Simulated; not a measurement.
## Run report: AlN, molecular dynamics (part 3 of 4)

AlN (16 atoms in the cell); DFT PBE, scalar-relativistic, plane waves, PAW, no spin polarisation; cutoff 420 eV, 2×2×2 k-mesh, Fermi–Dirac smearing of 0.0388 eV. The structure derives from an entry of the Crystallography Open Database. Some settings of this run were made unusual or wrong on purpose.

Geometry of the input (Å; fractional positions):
```
1.5607  2.7032  -4.9945
1.5607  2.7032  4.9945
3.1213  -5.4063  0.0000
Al 0.1667  0.1667  0.3333
Al 0.1667  0.1667  0.8333
Al 0.6667  0.6667  0.3333
Al 0.6667  0.6667  0.8333
Al 0.0833  0.5833  0.6667
Al 0.0833  0.5833  0.1667
Al 0.5833  0.0833  0.6667
Al 0.5833  0.0833  0.1667
N  0.9742  0.3592  0.3333
N  0.9742  0.3592  0.8333
N  0.4742  0.8592  0.3333
N  0.4742  0.8592  0.8333
N  0.8908  0.7758  0.6667
N  0.8908  0.7758  0.1667
N  0.3908  0.2758  0.6667
N  0.3908  0.2758  0.1667
```

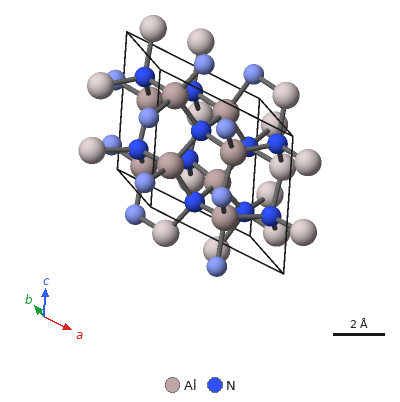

**Figure 1.** The geometry at step 23 of the log (ball-and-stick view of the cell of the calculation, seen slightly off an axis; neighbours outside the cell are drawn fainter).

Trajectory as extended XYZ, continued:
```
16
Lattice="1.5607 2.7032 -4.9945 1.5607 2.7032 4.9945 3.1213 -5.4063 0.0000" Properties=species:S:1:pos:R:3:forces:R:3 step=15 time_fs=120.0 energy=-7393.54582 temperature=375.4 pressure_GPa=3.13
Al    1.5692   -0.8220   -0.0121    0.0714  -0.9015   0.2928
Al    3.1585   -3.6597    0.0148   -1.1222   0.6454  -0.1608
Al    3.1490    1.8224    0.0116    0.7183   0.9449  -0.3053
Al    4.6549   -1.0179    0.0233    0.1223   1.8003  -0.1953
Al    3.0789   -1.8370    2.4955    0.4891  -0.2794   0.2101
Al    1.6039    0.9589    2.5044   -1.2030  -1.0551   0.0192
Al    3.0382   -1.8229   -2.5057    1.0005  -0.2568  -0.0543
Al    1.6065    0.9397   -2.4628   -0.5376   0.0023  -0.4715
N     3.1239    1.8151   -3.1277    0.2663   0.3162   0.7507
N     4.6746   -0.9966   -3.0979   -0.4833   1.0553   0.4049
N     3.0712    1.8362    1.8800    1.1894   0.4639   0.5806
N     4.6785   -0.9479    1.9312   -0.3722   0.0726  -0.0203
N     4.6728    0.9224   -0.5663    0.1791  -1.0960  -0.2841
N     3.1445    3.6944   -0.6114   -0.0164  -1.0477   0.3169
N     3.0755   -1.8178   -0.5824    0.2669  -0.2472  -0.2371
N     1.6323    0.9625   -0.5535   -0.5686  -0.4174  -0.8465
16
Lattice="1.5607 2.7032 -4.9945 1.5607 2.7032 4.9945 3.1213 -5.4063 0.0000" Properties=species:S:1:pos:R:3:forces:R:3 step=16 time_fs=128.0 energy=-7393.45550 temperature=353.4 pressure_GPa=3.41
Al    1.5481   -0.8162    0.0305   -0.0963  -1.0894  -0.9504
Al    3.1936   -3.6436    0.0300   -2.0563   0.5181  -0.8360
Al    3.1799    1.8131    0.0442   -0.0024   0.6149  -1.1584
Al    4.6166   -0.9572    0.0034    0.9027   0.1856  -0.0808
Al    3.1506   -1.8888    2.4891   -0.7884   1.4243   0.4849
Al    1.5673    0.9521    2.4473   -0.2384  -0.8741   1.5623
Al    3.0386   -1.7918   -2.4788    1.0065  -1.2788  -0.1766
Al    1.6035    0.9280   -2.4589   -0.5441   0.4599  -1.3839
N     3.1165    1.8792   -3.1327    0.3727  -1.0862   1.1216
N     4.6572   -0.9443   -3.1094   -0.2535   0.1078   0.4961
N     3.1102    1.8006    1.8977    0.1448   1.0728   0.3900
N     4.6453   -0.9403    1.9031    0.4907   0.2135   0.3172
N     4.6756    0.8596   -0.5589    0.4491  -0.1698  -0.4654
N     3.1528    3.6125   -0.5885   -0.5266   0.3058  -0.2291
N     3.0522   -1.8500   -0.5947    0.4051   0.5826   0.2119
N     1.5883    0.9854   -0.6173    0.7344  -0.9871   0.6967
16
Lattice="1.5607 2.7032 -4.9945 1.5607 2.7032 4.9945 3.1213 -5.4063 0.0000" Properties=species:S:1:pos:R:3:forces:R:3 step=17 time_fs=136.0 energy=-7393.09509 temperature=216.7 pressure_GPa=4.08
Al    1.5243   -0.8354    0.0519   -0.0495  -0.8472  -1.1918
Al    3.1818   -3.6152    0.0262   -1.3167  -0.1238  -0.9089
Al    3.2114    1.8178    0.0506   -0.5873  -0.4045  -0.9594
Al    4.5985   -0.8910   -0.0188    0.9953  -2.2922   0.6417
Al    3.2054   -1.9086    2.4939   -1.4348   2.4699   0.7062
Al    1.5244    0.9249    2.4252    0.8328   0.1823   1.9300
Al    3.0623   -1.7897   -2.4555    0.5455  -1.2149  -0.3213
Al    1.5880    0.9267   -2.4869   -0.2316   0.4438  -0.9955
N     3.1255    1.8961   -3.0880    0.2119  -1.7724   0.0632
N     4.6281   -0.8863   -3.0990    0.2599  -1.3032  -0.0724
N     3.1563    1.8120    1.9330   -1.0250   0.5542  -0.3287
N     4.6333   -0.9230    1.8887    0.8934   0.3460   0.2642
N     4.6983    0.7881   -0.5721    0.3754   2.1753  -0.5957
N     3.1378    3.5428   -0.5753   -0.4616   1.6380  -0.4524
N     3.0466   -1.8568   -0.5978    0.3863   0.8800   0.5725
N     1.5761    0.9647   -0.6513    0.6059  -0.7313   1.6482
16
Lattice="1.5607 2.7032 -4.9945 1.5607 2.7032 4.9945 3.1213 -5.4063 0.0000" Properties=species:S:1:pos:R:3:forces:R:3 step=18 time_fs=144.0 energy=-7393.40448 temperature=338.2 pressure_GPa=3.27
Al    1.4990   -0.8746    0.0462    0.2807  -0.1396  -0.6230
Al    3.1394   -3.5892    0.0014    0.1430  -0.7257  -0.1749
Al    3.2298    1.8133    0.0350   -1.2384  -0.6942  -0.4289
Al    4.6030   -0.8767   -0.0266    0.9381  -1.8174   0.5769
Al    3.2281   -1.8718    2.5150   -1.7233   1.3535  -0.2366
Al    1.5001    0.9015    2.4473    1.1696   0.3407   1.0043
Al    3.0989   -1.8156   -2.4392   -0.3895   0.1315  -0.5099
Al    1.5668    0.9356   -2.5384    0.3238  -0.0151   0.7684
N     3.1442    1.8345   -3.0396    0.1726  -0.6751  -0.7061
N     4.6101   -0.8853   -3.0917    0.7217  -0.7919  -0.1005
N     3.1576    1.8482    1.9543   -0.8066  -0.7683  -0.7191
N     4.6609   -0.8900    1.8857    0.4504   0.1199   0.0710
N     4.7382    0.8121   -0.6121   -0.0410   1.7596   0.2616
N     3.1020    3.5446   -0.5821   -0.1931   1.3387  -0.2049
N     3.0580   -1.8246   -0.5755    0.2249   0.4089   0.3000
N     1.5907    0.9113   -0.6125   -0.0328   0.1743   0.7216
16
Lattice="1.5607 2.7032 -4.9945 1.5607 2.7032 4.9945 3.1213 -5.4063 0.0000" Properties=species:S:1:pos:R:3:forces:R:3 step=19 time_fs=152.0 energy=-7393.35866 temperature=337.8 pressure_GPa=3.09
Al    1.4797   -0.9176    0.0260    0.7324   0.5915   0.0618
Al    3.0996   -3.5795   -0.0279    1.7505  -0.3912   1.0616
Al    3.2199    1.7926    0.0093   -1.5719  -0.1833   0.0375
Al    4.6293   -0.9040   -0.0212    0.5836   0.4706   0.1626
Al    3.2113   -1.8031    2.5310   -1.0601  -0.4920  -1.2869
Al    1.5024    0.8856    2.4930    0.9389   0.1386  -0.4949
Al    3.1272   -1.8388   -2.4344   -0.7508   1.5822  -0.4078
Al    1.5528    0.9443   -2.5729    0.7868  -0.8990   1.8370
N     3.1708    1.7418   -3.0218   -0.3512   1.0114  -0.8175
N     4.6238   -0.9194   -3.0887    0.7262   0.3541   0.1570
N     3.1231    1.8509    1.9441   -0.1379  -1.1850  -0.4905
N     4.7089   -0.8512    1.8859   -0.4339  -0.5029  -0.0934
N     4.7769    0.9147   -0.6410   -1.1515  -0.5721   0.9727
N     3.0571    3.6060   -0.5980    0.4516  -0.3608   0.2944
N     3.0796   -1.7737   -0.5395   -0.0563  -0.5130  -0.4050
N     1.6041    0.8646   -0.5411   -0.4563   0.9510  -0.5886
16
Lattice="1.5607 2.7032 -4.9945 1.5607 2.7032 4.9945 3.1213 -5.4063 0.0000" Properties=species:S:1:pos:R:3:forces:R:3 step=20 time_fs=160.0 energy=-7393.09142 temperature=249.5 pressure_GPa=3.74
Al    1.4770   -0.9476    0.0069    0.9442   1.0003   0.4129
Al    3.0996   -3.5787   -0.0332    2.0119   0.0589   1.6033
Al    3.1737    1.7675   -0.0160   -1.0529   0.3055   0.5392
Al    4.6694   -0.9209   -0.0119   -0.4987   1.6575   0.2204
Al    3.1698   -1.7448    2.5176    0.5067  -1.6720  -0.7366
Al    1.5263    0.8726    2.5279    0.3552   0.1154  -1.3049
Al    3.1386   -1.8260   -2.4390   -0.5077   1.6742  -0.4450
Al    1.5567    0.9324   -2.5657    0.5159  -1.3741   1.6817
N     3.1822    1.6927   -3.0401   -1.3212   1.7571  -0.6915
N     4.6701   -0.9384   -3.0787    0.1226   0.8442   0.1836
N     3.0819    1.8010    1.9119    0.6129  -0.2864   0.1534
N     4.7385   -0.8341    1.8819   -0.7319  -0.7468   0.1369
N     4.7650    0.9935   -0.6272   -1.4292  -1.5211   0.2361
N     3.0315    3.6523   -0.6011    1.3124  -1.5881   0.3067
N     3.0991   -1.7448   -0.5210   -0.1278  -0.8765  -0.7925
N     1.5974    0.8595   -0.4946   -0.7127   0.6519  -1.5039
16
Lattice="1.5607 2.7032 -4.9945 1.5607 2.7032 4.9945 3.1213 -5.4063 0.0000" Properties=species:S:1:pos:R:3:forces:R:3 step=21 time_fs=168.0 energy=-7393.55683 temperature=452.4 pressure_GPa=3.35
Al    1.4961   -0.9550   -0.0029    0.7078   0.8197   0.3364
Al    3.1460   -3.5765   -0.0016   -0.2297  -0.0696   0.7681
Al    3.1024    1.7490   -0.0293    0.0821   0.8236   0.7836
Al    4.6987   -0.8999    0.0025   -0.6875   1.3515  -0.1034
Al    3.1394   -1.7240    2.4870    0.8203  -1.4402   0.0637
Al    1.5588    0.8621    2.5333   -0.3330  -0.0168  -0.8513
Al    3.1385   -1.7743   -2.4539   -0.0442   0.2284  -0.5593
Al    1.5725    0.8887   -2.5195   -0.4259  -0.7389   0.6365
N     3.1351    1.7209   -3.0894   -0.6275   1.0395   0.0273
N     4.7225   -0.9201   -3.0604   -0.5380   0.8110  -0.0416
N     3.0673    1.7376    1.8859    1.0273   0.7699   0.5553
N     4.7359   -0.8500    1.8839   -0.3765  -0.3232   0.5530
N     4.6894    1.0059   -0.6027    0.3427  -1.2023  -0.1284
N     3.0639    3.6288   -0.5907    0.6317  -1.2235   0.1045
N     3.1132   -1.7544   -0.5374    0.1054  -0.4141  -0.5495
N     1.5590    0.8833   -0.5143   -0.4550  -0.4148  -1.5948
16
Lattice="1.5607 2.7032 -4.9945 1.5607 2.7032 4.9945 3.1213 -5.4063 0.0000" Properties=species:S:1:pos:R:3:forces:R:3 step=22 time_fs=176.0 energy=-7393.56635 temperature=456.4 pressure_GPa=3.05
Al    1.5317   -0.9437   -0.0052    0.1602   0.0367  -0.1479
Al    3.1877   -3.5758    0.0483   -1.8631   0.1809  -0.4245
Al    3.0320    1.7491   -0.0247    1.1561   0.5543   0.5013
Al    4.7125   -0.8474    0.0148   -0.2210  -0.1420  -0.2222
Al    3.1275   -1.7362    2.4574    0.2649  -0.1957   0.6720
Al    1.5841    0.8511    2.5191   -0.6672   0.1379   0.2104
Al    3.1373   -1.7166   -2.4819    0.5696  -1.4827  -0.1983
Al    1.5788    0.8272   -2.4580   -0.9775   0.5957  -1.3261
N     3.0595    1.7956   -3.1382    0.5965  -0.4481   0.8700
N     4.7518   -0.8655   -3.0437   -0.6132   0.0291  -0.3321
N     3.0981    1.7075    1.8843    0.2636   1.1945   0.3572
N     4.7166   -0.8804    1.9105    0.0789   0.2426   0.1957
N     4.6280    0.9651   -0.5836    1.0631  -0.4514  -0.2576
N     3.1248    3.5506   -0.5754   -0.5383   0.3786  -0.2140
N     3.1321   -1.7826   -0.5784    0.2200   0.2649   0.1096
N     1.4998    0.8890   -0.6051    0.5073  -0.8954   0.2065
16
Lattice="1.5607 2.7032 -4.9945 1.5607 2.7032 4.9945 3.1213 -5.4063 0.0000" Properties=species:S:1:pos:R:3:forces:R:3 step=23 time_fs=184.0 energy=-7392.77802 temperature=141.6 pressure_GPa=3.76
Al    1.5716   -0.9313   -0.0108   -0.3780  -0.6708  -0.3018
Al    3.1871   -3.5710    0.0889   -1.7524   0.0653  -1.7343
Al    2.9872    1.7621   -0.0084    1.6587  -0.3643  -0.0020
Al    4.7214   -0.7974    0.0222   -0.0132  -2.0614   0.1970
Al    3.1214   -1.7531    2.4429   -0.0740   1.0546   1.1969
Al    1.5944    0.8431    2.5096   -0.5243   0.6505   0.8982
Al    3.1493   -1.6923   -2.5148    0.8742  -2.3099   0.4300
Al    1.5626    0.7787   -2.4262   -0.7985   1.7980  -3.3225
N     3.0093    1.8515   -3.1491    1.0823  -1.5087   0.7049
N     4.7543   -0.8089   -3.0414   -0.2856  -1.2125  -0.4646
N     3.1411    1.7299    1.8985   -0.9226   0.5906  -0.1543
N     4.7005   -0.9005    1.9461    0.2892   0.6652  -0.5527
N     4.6129    0.9037   -0.5756    0.7246   1.1775  -0.3131
N     3.1626    3.4881   -0.5695   -0.7611   1.7825  -0.4768
N     3.1611   -1.7993   -0.6151    0.1085   0.5120   0.6537
N     1.4623    0.8551   -0.6880    0.7723  -0.1688   3.2415
16
Lattice="1.5607 2.7032 -4.9945 1.5607 2.7032 4.9945 3.1213 -5.4063 0.0000" Properties=species:S:1:pos:R:3:forces:R:3 step=24 time_fs=192.0 energy=-7393.11113 temperature=267.9 pressure_GPa=3.28
Al    1.6033   -0.9342   -0.0235   -0.6504  -0.8307   0.1805
Al    3.1461   -3.5647    0.0902   -0.9040  -0.2253  -2.0112
Al    2.9801    1.7669    0.0080    1.5163  -0.3551  -0.4388
Al    4.7302   -0.7942    0.0342    0.0701  -2.1696  -0.0932
Al    3.1136   -1.7458    2.4557   -0.2909   0.7239   1.0851
Al    1.5927    0.8499    2.5206   -0.4828   0.5794   0.3882
Al    3.1815   -1.7209   -2.5383    0.0932  -1.4366   0.7570
Al    1.5278    0.7709   -2.4706   -0.1982   2.4911  -0.7337
N     3.0064    1.8412   -3.1288    1.1619  -1.2828   0.3702
N     4.7441   -0.8054   -3.0598   -0.0647  -1.0123  -0.0938
N     3.1437    1.7789    1.9061   -0.6267  -0.9164  -0.3138
N     4.6971   -0.8913    1.9577    0.1091   0.5335  -0.7482
N     4.6297    0.8938   -0.5813    0.3611   1.5150  -0.0235
N     3.1671    3.5039   -0.5846   -0.6633   1.3385   0.0093
N     3.1953   -1.7936   -0.6233   -0.1321   0.2684   0.6182
N     1.4585    0.8132   -0.6281    0.7013   0.7790   1.0478
16
Lattice="1.5607 2.7032 -4.9945 1.5607 2.7032 4.9945 3.1213 -5.4063 0.0000" Properties=species:S:1:pos:R:3:forces:R:3 step=25 time_fs=200.0 energy=-7393.54965 temperature=472.4 pressure_GPa=2.98
Al    1.6205   -0.9563   -0.0323   -0.6560  -0.1801   0.6011
Al    3.0836   -3.5634    0.0452    0.6743  -0.3103  -0.7703
Al    3.0078    1.7635    0.0145    0.9225   0.1685  -0.5007
Al    4.7407   -0.8411    0.0442   -0.0689  -0.2737  -0.8821
Al    3.0990   -1.7218    2.4939    0.0012  -0.6970   0.3542
Al    1.5799    0.8703    2.5408   -0.4383   0.0407  -0.8467
Al    3.2165   -1.7831   -2.5448   -0.7640   0.5463   0.9083
Al    1.4879    0.8204   -2.5326    0.9015   1.0414   1.2125
N     3.0552    1.7737   -3.0917    0.4174   0.0585   0.0746
N     4.7309   -0.8468   -3.0827    0.0054   0.1205   0.2687
N     3.1184    1.7880    1.8998    0.1262  -0.9059   0.1640
N     4.6984   -0.8582    1.9363   -0.3415  -0.3533  -0.4218
N     4.6629    0.9510   -0.5883   -0.1808  -0.0668   0.3304
N     3.1423    3.5795   -0.5996   -0.2512  -0.1377   0.7325
N     3.2242   -1.7758   -0.6041   -0.4989  -0.2434   0.0498
N     1.4859    0.8052   -0.5206    0.1511   1.1925  -1.2745
16
Lattice="1.5607 2.7032 -4.9945 1.5607 2.7032 4.9945 3.1213 -5.4063 0.0000" Properties=species:S:1:pos:R:3:forces:R:3 step=26 time_fs=208.0 energy=-7393.01395 temperature=269.7 pressure_GPa=4.03
Al    1.6228   -0.9830   -0.0273   -0.5102   1.1460   0.6118
Al    3.0356   -3.5692   -0.0185    2.6683   0.1454   1.0821
Al    3.0573    1.7640    0.0096    0.0748   0.4902   0.0570
Al    4.7498   -0.8951    0.0341   -0.8155   1.1641  -0.7194
Al    3.0841   -1.7134    2.5408    1.0271  -1.7448  -0.2953
Al    1.5567    0.8919    2.5418   -0.0572  -0.2911  -1.1692
Al    3.2344   -1.8338   -2.5303   -1.2554   2.0136   0.7558
Al    1.4681    0.8948   -2.5676    1.6676  -1.0913   1.6392
N     3.1233    1.7076   -3.0507   -1.3066   1.4234  -0.6231
N     4.7177   -0.8835   -3.0939   -0.0885   0.6460   0.3012
N     3.0984    1.7570    1.9007    0.6044   0.2654   0.5140
N     4.6846   -0.8403    1.8957   -0.5162  -1.0302   0.1066
N     4.6886    1.0062   -0.5806   -1.1338  -1.4719  -0.0849
N     3.1059    3.6502   -0.5822    0.8766  -1.3532   0.3001
N     3.2315   -1.7686   -0.5825   -0.8179  -0.5775  -0.5215
N     1.5204    0.8500   -0.4680   -0.4173   0.2658  -1.9543
16
Lattice="1.5607 2.7032 -4.9945 1.5607 2.7032 4.9945 3.1213 -5.4063 0.0000" Properties=species:S:1:pos:R:3:forces:R:3 step=27 time_fs=216.0 energy=-7393.03976 temperature=288.4 pressure_GPa=3.99
Al    1.6134   -0.9836   -0.0082   -0.3424   1.7072   0.3794
Al    3.0484   -3.5718   -0.0582    2.2224  -0.1627   1.6447
Al    3.1093    1.7758    0.0060   -0.9749   0.6052   0.6916
Al    4.7402   -0.9230    0.0072   -1.1977   1.3643  -0.1544
Al    3.0927   -1.7452    2.5817    0.6507  -1.3207  -1.2819
Al    1.5318    0.9071    2.5159    0.6099  -0.4723  -0.5433
Al    3.2236   -1.8388   -2.4982   -1.5638   1.4218  -0.0708
Al    1.4864    0.9453   -2.5654    1.1284  -1.8743   1.4144
N     3.1344    1.7038   -3.0367   -1.0727   1.6023  -0.7913
N     4.7004   -0.8921   -3.0920   -0.1663   0.5630   0.1602
N     3.1049    1.7372    1.9245    0.5548   0.8201   0.1811
N     4.6476   -0.8679    1.8593    0.0073  -0.4157   0.8548
N     4.6643    0.9968   -0.5766   -0.0470  -1.5905   0.0727
N     3.1078    3.6619   -0.5512    1.0924  -1.4969  -0.5354
N     3.2024   -1.7869   -0.5836   -0.5658  -0.2549  -0.5071
N     1.5370    0.9075   -0.5014   -0.3352  -0.4960  -1.5146
16
Lattice="1.5607 2.7032 -4.9945 1.5607 2.7032 4.9945 3.1213 -5.4063 0.0000" Properties=species:S:1:pos:R:3:forces:R:3 step=28 time_fs=224.0 energy=-7393.59597 temperature=539.2 pressure_GPa=3.35
Al    1.5960   -0.9449    0.0201   -0.1812   1.1739  -0.2095
Al    3.1127   -3.5782   -0.0606    0.0933  -0.5904   1.2061
Al    3.1398    1.8018    0.0182   -1.0482   0.1110   0.6243
Al    4.7028   -0.9200   -0.0238   -0.1939   0.2320   0.4434
Al    3.1164   -1.8080    2.5937   -0.4409   0.2098  -1.6392
Al    1.5206    0.9118    2.4769    1.0548  -0.3266   0.3823
Al    3.1766   -1.8110   -2.4672   -1.1739   0.0057  -0.9868
Al    1.5311    0.9534   -2.5305   -0.1901  -1.4491   0.3756
N     3.0981    1.7711   -3.0576    0.4800   0.6682  -0.3637
N     4.6753   -0.8758   -3.0829    0.0034  -0.1297  -0.1767
N     3.1362    1.7535    1.9568   -0.2231   0.8176  -0.4763
N     4.6102   -0.9145    1.8601    0.7699   0.3213   0.8391
N     4.6375    0.9166   -0.5693    1.0768  -0.5136   0.2996
N     3.1583    3.6072   -0.5435   -0.4222  -0.1319  -0.7221
N     3.1477   -1.8169   -0.6073    0.0025   0.3759   0.2300
N     1.5389    0.9439   -0.6028    0.3928  -0.7741   0.1739
16
Lattice="1.5607 2.7032 -4.9945 1.5607 2.7032 4.9945 3.1213 -5.4063 0.0000" Properties=species:S:1:pos:R:3:forces:R:3 step=29 time_fs=232.0 energy=-7393.24719 temperature=419.2 pressure_GPa=4.15
Al    1.5740   -0.8783    0.0441   -0.1729  -0.0988  -1.0950
Al    3.1803   -3.5984   -0.0352   -1.3627  -0.2677   0.3697
Al    3.1466    1.8308    0.0451   -0.0433  -0.9278  -0.1268
Al    4.6603   -0.9116   -0.0451    0.4987  -1.5008   1.2775
Al    3.1305   -1.8672    2.5681   -0.5725   1.6504  -0.6200
Al    1.5335    0.9089    2.4460    0.7245   0.4908   1.3783
Al    3.1016   -1.7827   -2.4584    0.1423  -1.2131  -1.0696
Al    1.5723    0.9282   -2.4864   -0.7013  -0.0014  -1.6920
N     3.0824    1.8694   -3.0951    0.6781  -1.0803   0.1544
N     4.6499   -0.8650   -3.0816    0.2550  -1.1150  -0.5206
N     3.1581    1.8066    1.9684   -1.0667   0.3584  -0.9789
N     4.6064   -0.9477    1.8983    0.9143   0.6691   0.1270
N     4.6581    0.8121   -0.5486    0.5547   1.7622  -0.2757
N     3.1910    3.5457   -0.5678   -0.9505   1.4153  -0.6119
N     3.0921   -1.8307   -0.6212    0.3860   0.4498   0.8266
N     1.5584    0.9466   -0.6983    0.7162  -0.5912   2.8571
16
Lattice="1.5607 2.7032 -4.9945 1.5607 2.7032 4.9945 3.1213 -5.4063 0.0000" Properties=species:S:1:pos:R:3:forces:R:3 step=30 time_fs=240.0 energy=-7393.11295 temperature=356.6 pressure_GPa=4.09
Al    1.5477   -0.8130    0.0432   -0.0679  -1.4575  -1.2182
Al    3.2175   -3.6250   -0.0009   -1.9466   0.1328  -0.4531
Al    3.1525    1.8388    0.0695    0.6560  -0.7307  -1.2952
Al    4.6286   -0.9377   -0.0372    0.8349  -1.1790   1.0853
Al    3.1315   -1.8892    2.5278   -0.3915   1.6557   0.1169
Al    1.5634    0.9174    2.4465   -0.2084   0.7821   1.5074
Al    3.0286   -1.7819   -2.4741    1.2627  -1.3783  -0.3568
Al    1.5979    0.9025   -2.4805   -0.5612   1.6658  -1.1376
N     3.0966    1.9212   -3.1263    0.4840  -2.1443   0.7035
N     4.6355   -0.9036   -3.1033    0.2558  -0.6574   0.0252
N     3.1330    1.8764    1.9367   -0.6801  -0.8405  -0.5366
N     4.6432   -0.9516    1.9428    0.2670   0.5212  -0.4233
N     4.7037    0.7842   -0.5397   -0.0468   2.0082  -0.5131
N     3.1820    3.5461   -0.6196   -0.7458   1.3253   0.1874
N     3.0528   -1.8247   -0.5987    0.5022   0.1277   0.3188
N     1.6100    0.9230   -0.6683    0.3856   0.1691   1.9895
```

This output came from the following input.

Run time: the PBE dynamics run behind this (16 atoms in its input) took 15 s on 4 threads (processor not recorded). Command: `dft run input.yaml --threads 4 --pin off --max-ram 5120MiB --backend cpu --events-out ev --progress --plain --runs-dir out`. The program was a development build.
